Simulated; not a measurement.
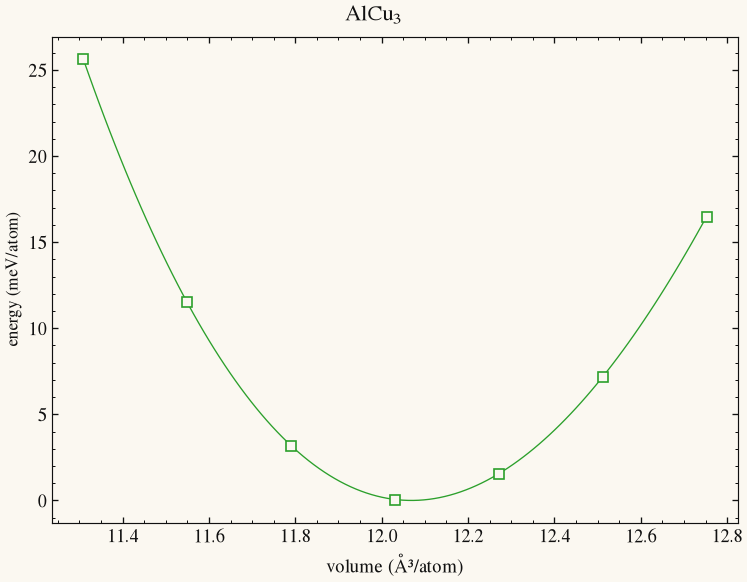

The figure shows the energy against volume for AlCu₃, space group Pm-3m (No. 221).

Structure:
```xyz
4
Lattice="3.6374 0.0000 0.0000 0.0000 3.6374 0.0000 0.0000 0.0000 3.6374" Properties=species:S:1:pos:R:3 pbc="T T T"
Cu    0.0000    1.8187    1.8187
Cu    1.8187    0.0000    1.8187
Cu    1.8187    1.8187    0.0000
Al    0.0000    0.0000    0.0000
```

Computed with an electronic-structure code: plane-wave DFT, no spin polarisation; energies at scaled volumes of the given cell, shape and fractions fixed, counted from the fit's minimum, third-order Birch-Murnaghan fit. Level: r2SCAN.

- k mesh: 7×7×7
- occupations: Fermi–Dirac
- smearing width: 0.05 eV
- potentials: built-in PAW
- wave cutoff: 500 eV
- density cutoff: 2000 eV

From this curve and the settings, what does the calculation give for the pressure at the same points?

The pressure falls from 11.49 GPa at volume 11.31 Å³/atom to −7.33 GPa at 12.75 Å³/atom, and changes sign near 12.07 Å³/atom.

```csv
volume (Å³/atom),pressure (GPa)
11.31,11.49
11.55,7.40
11.79,3.75
12.03,0.49
12.27,-2.42
12.51,-5.02
12.75,-7.33
```

Cost: a run of the r2SCAN equation of state behind this (4 atoms in its input) needed 25 s on 2 threads of Arm Neoverse V2. The host was shared, and the program was a development build.
